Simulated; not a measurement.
Single-point calculation of AlInAs2

- system: AlInAs2 (P-4m2, 8 atoms in the cell)
- method: DFT r2SCAN, scalar-relativistic, plane waves, PAW, no spin polarisation

The structure derives from a Materials Project entry. It belongs to a series of runs on one base structure; here: band edges sought over the zone. Figures and captions count atoms from 1; the log counts them from 0 in places.

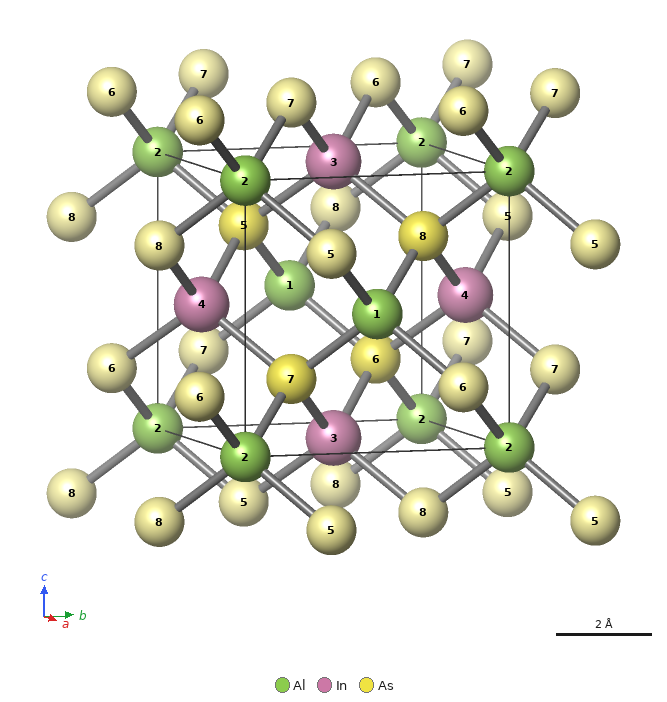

**Figure 1.** The structure (ball-and-stick view of the cell of the calculation, seen slightly off an axis; neighbours outside the cell are drawn fainter; atoms are numbered from 1 in the order of the input). An atom can appear more than once, as a periodic image. Near neighbours in the periodic cell (some may lie outside the picture): Al has 4 As at 2.48 Å; In has 4 As at 2.62 Å; As has 2 Al at 2.48 Å and 2 In at 2.62 Å.

### Results in brief

```tsv
quantity	value
outcome	converged
space group (tolerance 0.01 Å)	P-4m2 (115)
electrons treated	92
free energy	−31766.7361 eV
Fermi energy	7.442 eV
gap on the k-point mesh	1.19 eV
gap on the band path	1.19 eV
pressure	−0.03 GPa
largest force (length of the vector)	0.004 eV/Å
hardware	1 thread of Intel Xeon @ 2.50GHz (Skylake/Cascade Lake), 189 GiB of memory available, shared host
wall time	5.1 min
peak memory	0.94 GiB
```

### Input file
```yaml
crystal:
  lattice:
    - [0.0, 0.0, 5.8899028708]
    - [-4.1613788649, 4.1613788649, 0.0]
    - [-4.1613788649, -4.1613788649, 0.0]
  atoms:
    - { symbol: Al, position: [0.0, 0.5, 0.5] }
    - { symbol: Al, position: [0.0, 1.0, 1.0] }
    - { symbol: In, position: [0.5, 0.5, 0.0] }
    - { symbol: In, position: [0.5, 0.0, 0.5] }
    - { symbol: As, position: [0.2285922906, 0.25, 0.75] }
    - { symbol: As, position: [0.2285922906, 0.75, 0.25] }
    - { symbol: As, position: [0.7714077094, 0.25, 0.25] }
    - { symbol: As, position: [0.7714077094, 0.75, 0.75] }
basis:
  ecutwfc: 500
kpoints:
  mp_grid: { grid: [6, 6, 6] }
  band_path: { path: [VBM, CBM], npoints: 2 }
hamiltonian:
  xc: r2scan
scf:
  occupations: { method: gaussian, width: 0.02 }
output:
  forces: true
  stress: true
  eigenvalues: true
checkpoint:
  read: start.run
  write: ck
  compress: false
  write_wavefunctions: false
  write_every: 100000
```

Command:
```bash
dft run input.yaml --threads 1 --pin off --max-ram 2560MiB --backend cpu --events-out ev --progress --plain --runs-dir out
```

### Output
```
Engine: dft, x86_64-unknown-linux-gnu
Pseudopotentials: kind: paw
Pseudopotential: Al, paw, valence charge 3, recommended cutoff 500 eV (meta_gga), Al.paw
Pseudopotential: In, paw, valence charge 13, recommended cutoff 500 eV (meta_gga), In.paw
Pseudopotential: As, paw, valence charge 15, recommended cutoff 500 eV (meta_gga), As.paw
Functional definition: r2SCAN
  parameter k0 = 0.174
  parameter k1 = 0.065
  parameter a1 = 4.9479
  exchange = r2scan_x(k0 = k0, k1 = k1, a1 = a1)
  correlation = r2scan_c
Crystal: 8 atoms, lattice volume = 203.992 Å³
Basis set: ecut = 500 eV, 5185 PW (Γ), exchange–correlation on 180×180×180 points (64 copies of the dense FFT grid, shifted against one another)
Bands: 56, of which v1, the nominal top of the filled ones, is band 46 counted from 1 (45 counted from 0)
Symmetry: 16 space group operations
Space group: P-4m2 (ITA 115), of the structure as read, at distance tolerance 5.9e-5 Å
k-points: 40 of 216 (time reversal used)
Non-local potential: Al, projectors of the file, l = 0: 2, l = 1: 2, l = 2: 1
Non-local potential: In, projectors of the file, l = 0: 2, l = 1: 2, l = 2: 2, l = 3: 2
Non-local potential: As, projectors of the file, l = 0: 2, l = 1: 2, l = 2: 3, l = 3: 1
PAW form: soft (Blöchl's): semilocal exchange-correlation on the pseudo side does not see the compensation charge
PAW frozen core: Al, regenerated for the run's functional (the file was generated under x = pbe(κ = 0.804, μ = 0.2195149727645171), c = pbe(β = 0.06672455060314922))
PAW frozen core: In, regenerated for the run's functional (the file was generated under x = pbe(κ = 0.804, μ = 0.2195149727645171), c = pbe(β = 0.06672455060314922))
PAW frozen core: As, regenerated for the run's functional (the file was generated under x = pbe(κ = 0.804, μ = 0.2195149727645171), c = pbe(β = 0.06672455060314922))
PAW one-centre angular grid: Al, 302 points (default); XC on 160 Gauss nodes
PAW one-centre angular grid: In, 590 points (default); XC on 289 of its mesh's 2783 points in the sphere
PAW one-centre angular grid: As, 590 points (default); XC on 160 Gauss nodes
Initial density: read from a saved state, or passed on in memory by an earlier SCF of this step, an earlier step, the calling program or the single point that the run made first
Initial wavefunctions: pseudopotential atomic-orbital guess
Functional: x = r2scan, c = r2scan; τ floored in thin density (d = 2e-4 eV/Å³)
iter 1 solved again at ethr=1.08e-7 eV; its pass at ethr=3.10e-3 eV (dr2=9.93e-5 eV) is discarded
SCF iter   1: F=—  HF=-31766.736074 eV  |F-HF|=—  |Δ(HF+E_count)|=         —  Δρ=2.27e-7  dr2=1.44e-10  dr2_τ=4.40e-12  ethr=1.08e-7  ⟨swp⟩=3.0  Hψ=15022  notcnv=0
eigensolver tolerance schedule: the retry pair's looser diagonalisation over-reported the residual by 688368.96 of it (diagonalisation noise at an unbounded share of the residual, at the tolerance the schedule requests for it); recorded, not acted on — ethr = c·dr2/N_el stays at c = 1.0e-1
preconditioner: auto → Resta (q_TF=auto, 2.389 Å⁻¹)  ε∞=3.2  [insulator: Δε(μ)=1.195 eV  Ē_g=12.739 eV  σ=0.020 eV  W_gap=1.00  n_scr=56 (ndim 8)  ℏωp=18.7 eV  f_vac=0.042  D(μ)=0.00/eV (n_scr^D=0)  ε∞_Penn≈3.2]
SCF iter   2: F=-31766.736074 eV  HF=-31766.736074 eV  |F-HF|=5.82e-11  |Δ(HF+E_count)|=   7.16e-8  Δρ=1.04e-7  dr2=5.38e-11  dr2_τ=2.99e-12  ethr=1.00e-12  ⟨swp⟩=6.8  Hψ=9438  notcnv=0
SCF 1 converged in 2 iterations: F = -31766.736074 eV  dr2 = 5.38e-11
  greatest PAW one-centre occupation: 0.999 electrons in one spin orbital (limit 2), on the As atom at site 5 (counted from 0), in its partial waves of l = 2
NSCF: frozen V_eff on 40 k-points
NSCF: frozen V_eff on 40 k-points
NSCF: frozen V_eff on 40 k-points
NSCF: frozen V_eff on 29 k-points
NSCF: frozen V_eff on 8 k-points
NSCF: frozen V_eff on 5 k-points
NSCF: frozen V_eff on 5 k-points
NSCF: frozen V_eff on 5 k-points
NSCF: frozen V_eff on 5 k-points
NSCF: frozen V_eff on 5 k-points
NSCF: frozen V_eff on 3 k-points
SCF converged after 2 iterations
Free energy (F): -31766.736074 eV
Harris-Foulkes:  -31766.736074 eV  (|F-HF|=5.82e-11)
Internal energy: -31766.736074 eV  (E = F + TS)
E sigma→0 (E₀):  -31766.736074 eV
Fermi energy:    7.441800 eV
--- Per-component energies (eV) ---
  E_band       = -1233.121530
  E_kinetic    = 945.710346
  E_local      = -11034.811856  (includes V_loc(G=0)·N_el)
  E_nonlocal   = -1924.678027
  E_hartree    = 5557.603697
  E_xc         = -771.852456
  E_vxc        = -612.283832  (∫ρ·V_xc dr)
  E_paw        = -16708.685656  (= ΣΔE_a)
  E_vpaw       = 243.124049  (= ΣTr[D̂ρ^β])
  E_aug_tail   = -0.000010  (compensation charges beyond the density's cutoff)
  E_vtau       = 34.610441  (kinetic-family band-sum trace: ∫τ·v_τ [+ j·A + Jᵃ·Aᵃ] dr)
  E_ewald      = -7826.003356
  E_core_change = -4.018755  (= ΣΔE_core)
  E_smearing   = -0.000000  (= −TS)
  E_closure    = 0.000000  (closes the sum)
  Σ components = -31766.736074   (vs F -31766.736074, Δ=0.00e0)
--- Forces (eV/Å), atoms counted from 1 ---
  atom   1  Al     0.00000000     0.00000000    -0.00000000
  atom   2  Al     0.00000000     0.00000000     0.00000000
  atom   3  In     0.00000000     0.00000000     0.00000000
  atom   4  In     0.00000000     0.00000000     0.00000000
  atom   5  As    -0.00000000     0.00000000    -0.00357859
  atom   6  As    -0.00000000     0.00000000    -0.00357859
  atom   7  As    -0.00000000     0.00000000     0.00357859
  atom   8  As    -0.00000000     0.00000000     0.00357859
  max |Σ_I F_I| component: 2.72e-16 eV/Å
--- Stress (GPa, compression-positive) ---
       -0.064529       0.000000      -0.000000
        0.000000      -0.064529       0.000000
       -0.000000       0.000000       0.033628
  P = ⅓ Tr σ = -0.0318 GPa (-0.318 kbar)
--- Band table (eV; the first three rows and the last of 40) ---
  k-point 0: bands = ["-28.5081", "-28.5070", "-28.5070", "-28.5063", "-28.5031", "-28.5026", "-28.5018", "-28.5018", "-28.4912", "-28.4897", "-28.4897", "-28.4889", "-28.4853", "-28.4853", "-28.4852", "-28.4844", "-28.4832", "-28.4830", "-28.4821", "-28.4821", "-7.9703", "-7.9351", "-7.9351", "-7.8202", "-7.8202", "-7.7726", "-7.7715", "-7.7469", "-7.7280", "-7.7160", "-5.4244", "-3.3964", "-3.3954", "-3.3954", "1.0976", "1.1227", "1.1238", "4.3371", "4.4179", "4.4179", "4.5423", "4.5423", "4.7208", "6.5582", "6.8444", "6.8444", "8.0390", "8.6363", "8.6363", "8.6712", "8.8847", "9.2816", "9.9086", "11.2843", "11.2843", "11.3149"]
  k-point 1: bands = ["-28.5080", "-28.5071", "-28.5070", "-28.5063", "-28.5031", "-28.5026", "-28.5019", "-28.5018", "-28.4911", "-28.4898", "-28.4896", "-28.4889", "-28.4852", "-28.4852", "-28.4852", "-28.4845", "-28.4832", "-28.4829", "-28.4822", "-28.4822", "-7.9645", "-7.9343", "-7.9287", "-7.8298", "-7.8218", "-7.7803", "-7.7682", "-7.7447", "-7.7305", "-7.7179", "-5.3270", "-3.6075", "-3.3861", "-3.3853", "1.1505", "1.1735", "1.4483", "4.2025", "4.2465", "4.2492", "4.3209", "4.6334", "4.7573", "5.9351", "6.4173", "6.6094", "8.7358", "8.9547", "8.9827", "9.1095", "9.1821", "9.7369", "10.2656", "10.9515", "11.6454", "11.7577"]
  k-point 2: bands = ["-28.5078", "-28.5073", "-28.5068", "-28.5065", "-28.5028", "-28.5024", "-28.5021", "-28.5020", "-28.4908", "-28.4901", "-28.4895", "-28.4891", "-28.4852", "-28.4852", "-28.4850", "-28.4846", "-28.4830", "-28.4828", "-28.4824", "-28.4823", "-7.9506", "-7.9336", "-7.9106", "-7.8541", "-7.8233", "-7.7990", "-7.7596", "-7.7388", "-7.7377", "-7.7233", "-5.0454", "-4.0890", "-3.3653", "-3.3650", "1.2713", "1.2858", "2.2583", "3.7834", "3.9305", "3.9744", "3.9963", "4.6992", "4.9217", "5.0343", "5.9469", "6.0868", "9.0487", "9.6274", "9.9951", "10.1516", "10.2524", "10.2836", "10.9460", "11.3077", "12.5702", "12.7720"]
  k-point 39: bands = ["-28.5072", "-28.5072", "-28.5070", "-28.5070", "-28.5026", "-28.5026", "-28.5020", "-28.5020", "-28.4900", "-28.4900", "-28.4898", "-28.4898", "-28.4850", "-28.4850", "-28.4849", "-28.4849", "-28.4830", "-28.4830", "-28.4822", "-28.4822", "-7.9554", "-7.9554", "-7.8863", "-7.8863", "-7.8171", "-7.8171", "-7.7467", "-7.7467", "-7.7233", "-7.7233", "-4.0171", "-4.0171", "-3.8787", "-3.8787", "0.9764", "0.9764", "1.1985", "1.1985", "5.4462", "5.4462", "5.8010", "5.8010", "5.9571", "5.9571", "6.2353", "6.2353", "8.4542", "8.4542", "8.8562", "8.8562", "11.4437", "11.4437", "11.7626", "11.7626", "11.9226", "11.9226"]
```

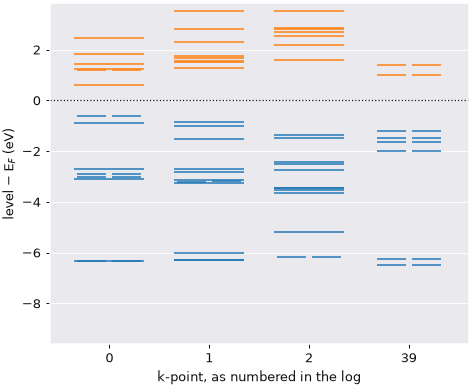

**Figure 2.** Kohn–Sham levels near the Fermi level (dotted) at the few k-points that the log prints; levels within 0.02 eV of each other stand side by side. Among these points the highest filled and lowest empty levels are 1.19 eV apart, which is the gap on the mesh.
